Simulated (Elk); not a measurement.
ZnPt: single-point calculation

The run: single-point calculation of ZnPt (P4/mmm, 4 atoms in the cell). Method and program: DFT, LDA (Perdew-Wang), all-electron APW+lo, Dirac cores, scalar-relativistic bands, no spin polarisation (Elk 11.2.3 (patched build)).

The structure derives from an entry of the Crystallography Open Database.

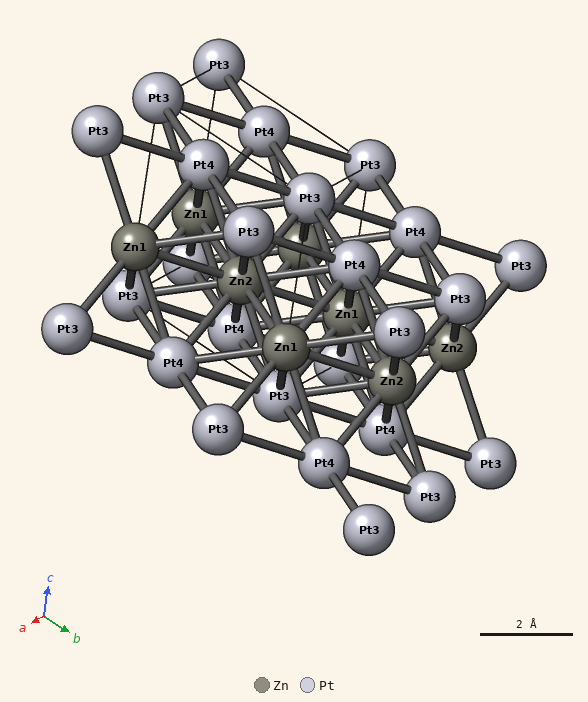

*The structure (ball-and-stick view of the reduced cell, repeated 2 × 2 × 1, seen slightly off an axis; atoms are numbered from 1 in the order of the input).*

Near neighbours in the crystal (not all of them lie inside the picture): Zn has 8 Pt at 2.68 Å and 4 Zn at 2.86 Å; Pt has 4 Pt at 2.86 Å and 8 Zn at 2.68 Å.

**Results in brief**

| quantity | value |
| --- | --- |
| outcome | converged |
| space group (tolerance 0.01 Å) | P4/mmm (123) |
| total energy | −40459.831260 hartree |
| Fermi energy | 0.325137 hartree |
| hardware | 1 thread of Intel Xeon @ 2.90GHz (Ice Lake), 64 GiB of memory available, shared host |
| wall time | 28 s |
| peak memory | 0.08 GiB |

**Notes**

The program warns: the lowest level lies among the core levels :   -2.600803691      -2.078434447 is it the species file's wish, or a core state in the basis a second time?; core states of species 1 leak from the muffin-tin; core states of species 2 leak from the muffin-tin. Spin–orbit coupling is left out, which matters for Pt.

**Input file (elk.in)**
```
tasks
  0

xctype
  3

rgkmax
  7.0

gmaxvr
  12.0

lmaxapw
  8

lmaxo
  6

lmaxi
  3

nrmtscf
  1.5

nempty
  5

epspot
  1e-06

epsengy
  1e-05

maxscl
  120

lradstp
  4

swidth
  0.003

sppath
  './'

avec
  0.00000000000 5.41217562093 6.63293869744
  5.41217562093 0.00000000000 6.63293869744
  5.41217562093 5.41217562093 0.00000000000

atoms
  2
  'Zn.in'
  2
  0.250000000000 0.250000000000 0.250000000000   0.000 0.000 0.000
  0.750000000000 0.750000000000 0.750000000000   0.000 0.000 0.000
  'Pt.in'
  2
  0.000000000000 0.000000000000 0.000000000000   0.000 0.000 0.000
  0.500000000000 0.500000000000 0.500000000000   0.000 0.000 0.000

ngridk
  7 7 7
```

Launch command:
```bash
OMP_NUM_THREADS=1 elk
```

**Standard output**
```
┌─────────────────────────────────┐
│ Elk code version 11.2.3 started │
└─────────────────────────────────┘

┌──────────────────┐
│ Current task : 0 │
└──────────────────┘

Info(findsymcrys): atomic basis shift (lattice) :
  0.7500000000      0.7500000000      0.7500000000
See GEOMETRY.OUT for new atomic positions

Warning(gndstate): the lowest level lies among the core levels :   -2.600803691      -2.078434447
 is it the species file's wish, or a core state in the basis a second time?

Warning(gndstate): core states of species 1 leak from the muffin-tin :   0.2777900175E-03

Warning(gndstate): core states of species 2 leak from the muffin-tin :   0.7760852634E-03

┌──────────────────┐
│ Elk code stopped │
└──────────────────┘
```

**INFO.OUT (set-up, first and last loops)**
```
┌─────────────────────────┐
│ Elk code version 11.2.3 │
└─────────────────────────┘

All units are atomic (Hartree, Bohr, etc.)

┌─────────────────────────────────────────────────┐
│ Ground-state run starting from atomic densities │
└─────────────────────────────────────────────────┘

Lattice vectors :
   0.000000000       5.412175621       6.632938697
   5.412175621       0.000000000       6.632938697
   5.412175621       5.412175621       0.000000000

Reciprocal lattice vectors :
 -0.5804676111      0.5804676111      0.4736351106
  0.5804676111     -0.5804676111      0.4736351106
  0.5804676111      0.5804676111     -0.4736351106

Unit cell volume      :    388.5793706
Brillouin zone volume :   0.6383514726

Muffin-tin inner radius fraction :   0.1000000000E-01

Nuclei treated as point charges

Species : 1 (Zn)
 parameters loaded from : Zn.in
 name : zinc
 nuclear charge    :   -30.00000000
 electronic charge :    30.00000000
 atomic mass :    119233.3130
 muffin-tin radius :    2.200000000
 number of radial points in muffin-tin :    749
 inner part over the whole radius :   0.9801724905E-02
 number on inner part of muffin-tin    :    533
 approximate nuclear radius :   0.7484757725E-04
 number of mesh points to nuclear radius :    269
 atomic positions (lattice), magnetic fields (Cartesian) :
  1 :   0.00000000  0.00000000  0.00000000    0.00000000  0.00000000  0.00000000
  2 :   0.50000000  0.50000000  0.50000000    0.00000000  0.00000000  0.00000000

Species : 2 (Pt)
 parameters loaded from : Pt.in
 name : platinum
 nuclear charge    :   -78.00000000
 electronic charge :    78.00000000
 atomic mass :    355605.4401
 muffin-tin radius :    2.570000000
 number of radial points in muffin-tin :   1049
 inner part over the whole radius :   0.9665935492E-02
 number on inner part of muffin-tin    :    757
 approximate nuclear radius :   0.1029052813E-03
 number of mesh points to nuclear radius :    412
 atomic positions (lattice), magnetic fields (Cartesian) :
  1 :  -0.25000000 -0.25000000 -0.25000000    0.00000000  0.00000000  0.00000000
  2 :   0.25000000  0.25000000  0.25000000    0.00000000  0.00000000  0.00000000

Total number of atoms per unit cell :    4
Total muffin-tin volume :    231.4104940
 ratio of muffin-tin to unit cell volume :   0.5955295404

Spin treatment :
 spin-unpolarised

Number of Bravais lattice symmetries :   16
Number of crystal symmetries         :   32
Crystal has inversion symmetry
Real symmetric eigensolver will be used

k-point grid :      7     7     7
k-point offset :    0.000000000       0.000000000       0.000000000
k-point set is reduced with full crystal symmetry group
Total number of k-points :       40

Muffin-tin radius times maximum |G+k| :    7.000000000
 using average radius
Maximum |G+k| for APW functions       :    2.935010482
Maximum (1/2)|G+k|²                   :    4.307143265
Maximum |G| for potential and density :    12.00000000
Constant for pseudocharge density :    8
 order of it for each species :   15  15
 order of it for pair densities of each species (exact exchange by exxq0 0: 15) :    8  11
Radial integration step length :    4

G-vector grid sizes :     35    35    30
Number of G-vectors :    11501

Maximum angular momentum used for
 APW functions            :    8
 outer part of muffin-tin :    6
 inner part of muffin-tin :    3

Total nuclear charge    :   -216.0000000
Total core charge       :    148.0000000
Total valence charge    :    68.00000000
Total excess charge     :    0.000000000
Total electronic charge :    216.0000000

Effective Wigner radius, rₛ :   0.7544766324

Number of empty states         :     20
Total number of valence states :     55
Total number of core states    :    148

Third-order local-orbitals added for an l without core states : T
Total number of local-orbitals :     92

Exchange-correlation functional :      3     0     0
 Perdew-Wang/Ceperley-Alder, Phys. Rev. B 45, 13244 (1992)
 gradient requirement :    0
 local density approximation (LDA)

Smearing type :    3
 Fermi-Dirac
Smearing width :   0.3000000000E-02
Effective electronic temperature (K) :    947.3250744

Mixing type :    3
 Broyden mixing, J. Phys. A: Math. Gen. 17, L317 (1984)

Kohn-Sham potential initialised from atomic data

┌──────────────────────────────┐
│ Self-consistent loop started │
└──────────────────────────────┘

┌─────────────────┐
│ Loop number : 1 │
└─────────────────┘

Energies :
 Fermi                       :     0.19540615585972
 sum of occupied eigenvalues :     -24719.809798634
 electron kinetic            :      45817.644074719
 core electron kinetic       :      45077.851163025
 Coulomb                     :     -85447.347481464
 Coulomb potential           :     -69448.947956180
 nuclear-nuclear             :     -4052.5826173667
 electron-nuclear            :     -93443.433240841
 Hartree                     :      12048.668376744
 Madelung                    :     -50722.873503374
 xc potential                :     -1088.5059171731
 exchange                    :     -809.19975320525
 correlation                 :     -21.641425803957
 electron entropic           :    -0.87238637755846E-03
 total energy                :     -40460.545458141

Charges :
 core                        :    148.0000000
 valence                     :    68.00000000
 interstitial                :    5.662386409
 muffin-tins (core leakage)
  species : 1 (Zn)
   atom 1                    :    28.55630344     (  0.2938580879E-03)
   atom 2                    :    28.55630344     (  0.2938580879E-03)
  species : 2 (Pt)
   atom 1                    :    76.61250336     (  0.8579451537E-03)
   atom 2                    :    76.61250336     (  0.8579451537E-03)
 total in muffin-tins        :    210.3376136
 total calculated charge     :    215.9962818
 total charge                :    216.0000000
 error                       :   0.3718225505E-02

┌─────────────────┐
│ Loop number : 2 │
└─────────────────┘

Energies :
 Fermi                       :     0.19615921542551
 sum of occupied eigenvalues :     -24719.926348977
 electron kinetic            :      45817.840053976
 core electron kinetic       :      45078.095067713
 Coulomb                     :     -85447.887471153
 Coulomb potential           :     -69448.530191548
 nuclear-nuclear             :     -4052.5826173667
 electron-nuclear            :     -93444.944925104
 Hartree                     :      12049.640071318
 Madelung                    :     -50723.622375379
 xc potential                :     -1089.2362114048
 exchange                    :     -809.23021440942
 correlation                 :     -21.642175706992
 electron entropic           :    -0.87078385847356E-03
 total energy                :     -40460.920678077

Charges :
 core                        :    148.0000000
 valence                     :    68.00000000
 interstitial                :    5.651762661
 muffin-tins (core leakage)
  species : 1 (Zn)
   atom 1                    :    28.55612072     (  0.2934568602E-03)
   atom 2                    :    28.55612072     (  0.2934568602E-03)
  species : 2 (Pt)
   atom 1                    :    76.61799795     (  0.8558655085E-03)
   atom 2                    :    76.61799795     (  0.8558655085E-03)
 total in muffin-tins        :    210.3482373
 total calculated charge     :    215.9962877
 total charge                :    216.0000000
 error                       :   0.3712284480E-02

RMS change in Kohn-Sham potential (target) :   0.1023308558     (  0.1000000000E-05)
Absolute change in total energy (target)   :   0.3752199362     (  0.1000000000E-04)

[... loops left out ...]

┌──────────────────┐
│ Loop number : 17 │
└──────────────────┘

Energies :
 Fermi                       :     0.32513669162593
 sum of occupied eigenvalues :     -24701.426726851
 electron kinetic            :      45836.117844485
 core electron kinetic       :      45081.909803579
 Coulomb                     :     -85464.061238802
 Coulomb potential           :     -69433.632018595
 nuclear-nuclear             :     -4052.5826173667
 electron-nuclear            :     -93492.788136548
 Hartree                     :      12081.309515112
 Madelung                    :     -50747.245229505
 xc potential                :     -1103.9125527400
 exchange                    :     -810.21899377685
 correlation                 :     -21.667948148455
 electron entropic           :    -0.92481444715174E-03
 total energy                :     -40459.831261057

Charges :
 core                        :    148.0000000
 valence                     :    68.00000000
 interstitial                :    5.275892573
 muffin-tins (core leakage)
  species : 1 (Zn)
   atom 1                    :    28.58069521     (  0.2777900173E-03)
   atom 2                    :    28.58069521     (  0.2777900173E-03)
  species : 2 (Pt)
   atom 1                    :    76.78135850     (  0.7760852604E-03)
   atom 2                    :    76.78135850     (  0.7760852604E-03)
 total in muffin-tins        :    210.7241074
 total calculated charge     :    215.9965258
 total charge                :    216.0000000
 error                       :   0.3474227857E-02

RMS change in Kohn-Sham potential (target) :   0.1350422735E-07 (  0.1000000000E-05)
Absolute change in total energy (target)   :   0.4187117156E-05 (  0.1000000000E-04)

Convergence targets achieved

┌──────────────────┐
│ Loop number : 18 │
└──────────────────┘

Energies :
 Fermi                       :     0.32513669836704
 sum of occupied eigenvalues :     -24701.426725613
 electron kinetic            :      45836.117845883
 core electron kinetic       :      45081.909804744
 Coulomb                     :     -85464.061239237
 Coulomb potential           :     -69433.632018946
 nuclear-nuclear             :     -4052.5826173667
 electron-nuclear            :     -93492.788137054
 Hartree                     :      12081.309515183
 Madelung                    :     -50747.245229764
 xc potential                :     -1103.9125525509
 exchange                    :     -810.21899377753
 correlation                 :     -21.667948147949
 electron entropic           :    -0.92481442922247E-03
 total energy                :     -40459.831260094

Charges :
 core                        :    148.0000000
 valence                     :    68.00000000
 interstitial                :    5.275892576
 muffin-tins (core leakage)
  species : 1 (Zn)
   atom 1                    :    28.58069519     (  0.2777900175E-03)
   atom 2                    :    28.58069519     (  0.2777900175E-03)
  species : 2 (Pt)
   atom 1                    :    76.78135852     (  0.7760852634E-03)
   atom 2                    :    76.78135852     (  0.7760852634E-03)
 total in muffin-tins        :    210.7241074
 total calculated charge     :    215.9965258
 total charge                :    216.0000000
 error                       :   0.3474227972E-02

┌──────────────────────────────┐
│ Self-consistent loop stopped │
└──────────────────────────────┘

Warning : the lowest level lies among the core levels :   -2.600803691      -2.078434447

Warning : core states of species 1 leak from the muffin-tin :   0.2777900175E-03

Warning : core states of species 2 leak from the muffin-tin :   0.7760852634E-03

Wrote STATE.OUT
```

**File EVALCORE.OUT**
```
Species :    1 (Zn), atom :    1
 n =  1, l =  0, k =  1 :   -348.8388208
 n =  2, l =  0, k =  1 :   -42.01740253
 n =  2, l =  1, k =  1 :   -36.99443107
 n =  2, l =  1, k =  2 :   -36.11901415
 n =  3, l =  0, k =  1 :   -4.267706955

Species :    1 (Zn), atom :    2
 n =  1, l =  0, k =  1 :   -348.8388208
 n =  2, l =  0, k =  1 :   -42.01740253
 n =  2, l =  1, k =  1 :   -36.99443107
 n =  2, l =  1, k =  2 :   -36.11901415
 n =  3, l =  0, k =  1 :   -4.267706955

Species :    2 (Pt), atom :    1
 n =  1, l =  0, k =  1 :   -2875.267801
 n =  2, l =  0, k =  1 :   -504.4095768
 n =  2, l =  1, k =  1 :   -483.5266252
 n =  2, l =  1, k =  2 :   -420.0451139
 n =  3, l =  0, k =  1 :   -118.1168116
 n =  3, l =  1, k =  1 :   -108.7332637
 n =  3, l =  1, k =  2 :   -94.78119985
 n =  3, l =  2, k =  2 :   -79.12135813
 n =  3, l =  2, k =  3 :   -76.11203294
 n =  4, l =  0, k =  1 :   -25.00428415
 n =  4, l =  1, k =  1 :   -21.02595547
 n =  4, l =  1, k =  2 :   -17.69379163
 n =  4, l =  2, k =  2 :   -11.16995387
 n =  4, l =  2, k =  3 :   -10.55027531
 n =  4, l =  3, k =  3 :   -2.205628944
 n =  4, l =  3, k =  4 :   -2.078434447
 n =  5, l =  0, k =  1 :   -3.289008377

Species :    2 (Pt), atom :    2
 n =  1, l =  0, k =  1 :   -2875.267801
 n =  2, l =  0, k =  1 :   -504.4095768
 n =  2, l =  1, k =  1 :   -483.5266252
 n =  2, l =  1, k =  2 :   -420.0451139
 n =  3, l =  0, k =  1 :   -118.1168116
 n =  3, l =  1, k =  1 :   -108.7332637
 n =  3, l =  1, k =  2 :   -94.78119985
 n =  3, l =  2, k =  2 :   -79.12135813
 n =  3, l =  2, k =  3 :   -76.11203294
 n =  4, l =  0, k =  1 :   -25.00428415
 n =  4, l =  1, k =  1 :   -21.02595547
 n =  4, l =  1, k =  2 :   -17.69379163
 n =  4, l =  2, k =  2 :   -11.16995387
 n =  4, l =  2, k =  3 :   -10.55027531
 n =  4, l =  3, k =  3 :   -2.205628944
 n =  4, l =  3, k =  4 :   -2.078434447
 n =  5, l =  0, k =  1 :   -3.289008377
```

**File LINENGY.OUT**
```
Species : 1 (Zn), atom : 1
 APW functions :
  l = 0, energy derivative = 0 :   0.1500000000
  l = 1, energy derivative = 0 :   0.1500000000
  l = 2, energy derivative = 0 :   0.1500000000
  l = 3, energy derivative = 0 :   0.1500000000
  l = 4, energy derivative = 0 :   0.1500000000
  l = 5, energy derivative = 0 :   0.1500000000
  l = 6, energy derivative = 0 :   0.1500000000
  l = 7, energy derivative = 0 :   0.1500000000
  l = 8, energy derivative = 0 :   0.1500000000
 local-orbital functions :
  l.o. = 1, l = 0, energy derivative = 0 :   0.1500000000
  l.o. = 1, l = 0, energy derivative = 1 :   0.1500000000
  l.o. = 2, l = 1, energy derivative = 0 :   0.1500000000
  l.o. = 2, l = 1, energy derivative = 1 :   0.1500000000
  l.o. = 3, l = 2, energy derivative = 0 :   0.1500000000
  l.o. = 3, l = 2, energy derivative = 1 :   0.1500000000
  l.o. = 4, l = 1, energy derivative = 0 :   0.1500000000
  l.o. = 4, l = 1, energy derivative = 0 :   -2.600397239
  l.o. = 5, l = 2, energy derivative = 0 :   0.1500000000
  l.o. = 5, l = 2, energy derivative = 0 :   0.8596610044E-01
  l.o. = 6, l = 2, energy derivative = 0 :   0.1500000000
  l.o. = 6, l = 2, energy derivative = 1 :   0.1500000000
  l.o. = 6, l = 2, energy derivative = 2 :   0.1500000000

Species : 1 (Zn), atom : 2
 APW functions :
  l = 0, energy derivative = 0 :   0.1500000000
  l = 1, energy derivative = 0 :   0.1500000000
  l = 2, energy derivative = 0 :   0.1500000000
  l = 3, energy derivative = 0 :   0.1500000000
  l = 4, energy derivative = 0 :   0.1500000000
  l = 5, energy derivative = 0 :   0.1500000000
  l = 6, energy derivative = 0 :   0.1500000000
  l = 7, energy derivative = 0 :   0.1500000000
  l = 8, energy derivative = 0 :   0.1500000000
 local-orbital functions :
  l.o. = 1, l = 0, energy derivative = 0 :   0.1500000000
  l.o. = 1, l = 0, energy derivative = 1 :   0.1500000000
  l.o. = 2, l = 1, energy derivative = 0 :   0.1500000000
  l.o. = 2, l = 1, energy derivative = 1 :   0.1500000000
  l.o. = 3, l = 2, energy derivative = 0 :   0.1500000000
  l.o. = 3, l = 2, energy derivative = 1 :   0.1500000000
  l.o. = 4, l = 1, energy derivative = 0 :   0.1500000000
  l.o. = 4, l = 1, energy derivative = 0 :   -2.600397239
  l.o. = 5, l = 2, energy derivative = 0 :   0.1500000000
  l.o. = 5, l = 2, energy derivative = 0 :   0.8596610044E-01
  l.o. = 6, l = 2, energy derivative = 0 :   0.1500000000
  l.o. = 6, l = 2, energy derivative = 1 :   0.1500000000
  l.o. = 6, l = 2, energy derivative = 2 :   0.1500000000

Species : 2 (Pt), atom : 1
 APW functions :
  l = 0, energy derivative = 0 :   0.1500000000
  l = 1, energy derivative = 0 :   0.1500000000
  l = 2, energy derivative = 0 :   0.1500000000
  l = 3, energy derivative = 0 :   0.1500000000
  l = 4, energy derivative = 0 :   0.1500000000
  l = 5, energy derivative = 0 :   0.1500000000
  l = 6, energy derivative = 0 :   0.1500000000
  l = 7, energy derivative = 0 :   0.1500000000
  l = 8, energy derivative = 0 :   0.1500000000
 local-orbital functions :
  l.o. = 1, l = 0, energy derivative = 0 :   0.1500000000
  l.o. = 1, l = 0, energy derivative = 1 :   0.1500000000
  l.o. = 2, l = 1, energy derivative = 0 :   0.1500000000
  l.o. = 2, l = 1, energy derivative = 1 :   0.1500000000
  l.o. = 3, l = 2, energy derivative = 0 :   0.1500000000
  l.o. = 3, l = 2, energy derivative = 1 :   0.1500000000
  l.o. = 4, l = 3, energy derivative = 0 :   0.1500000000
  l.o. = 4, l = 3, energy derivative = 1 :   0.1500000000
  l.o. = 5, l = 1, energy derivative = 0 :   0.1500000000
  l.o. = 5, l = 1, energy derivative = 0 :   -1.600729209
  l.o. = 6, l = 2, energy derivative = 0 :   0.1500000000
  l.o. = 6, l = 2, energy derivative = 0 :   0.2833380808

Species : 2 (Pt), atom : 2
 APW functions :
  l = 0, energy derivative = 0 :   0.1500000000
  l = 1, energy derivative = 0 :   0.1500000000
  l = 2, energy derivative = 0 :   0.1500000000
  l = 3, energy derivative = 0 :   0.1500000000
  l = 4, energy derivative = 0 :   0.1500000000
  l = 5, energy derivative = 0 :   0.1500000000
  l = 6, energy derivative = 0 :   0.1500000000
  l = 7, energy derivative = 0 :   0.1500000000
  l = 8, energy derivative = 0 :   0.1500000000
 local-orbital functions :
  l.o. = 1, l = 0, energy derivative = 0 :   0.1500000000
  l.o. = 1, l = 0, energy derivative = 1 :   0.1500000000
  l.o. = 2, l = 1, energy derivative = 0 :   0.1500000000
  l.o. = 2, l = 1, energy derivative = 1 :   0.1500000000
  l.o. = 3, l = 2, energy derivative = 0 :   0.1500000000
  l.o. = 3, l = 2, energy derivative = 1 :   0.1500000000
  l.o. = 4, l = 3, energy derivative = 0 :   0.1500000000
  l.o. = 4, l = 3, energy derivative = 1 :   0.1500000000
  l.o. = 5, l = 1, energy derivative = 0 :   0.1500000000
  l.o. = 5, l = 1, energy derivative = 0 :   -1.600729209
  l.o. = 6, l = 2, energy derivative = 0 :   0.1500000000
  l.o. = 6, l = 2, energy derivative = 0 :   0.2833380808
```

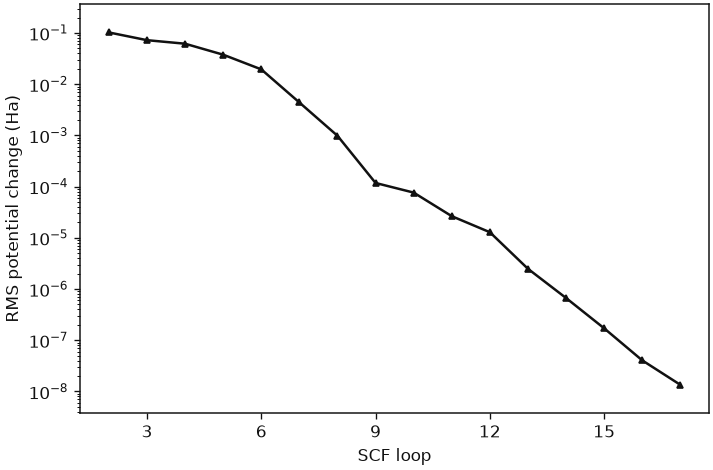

*Convergence of the self-consistent field: RMS potential change against the SCF loop.*

The residual falls at every step.
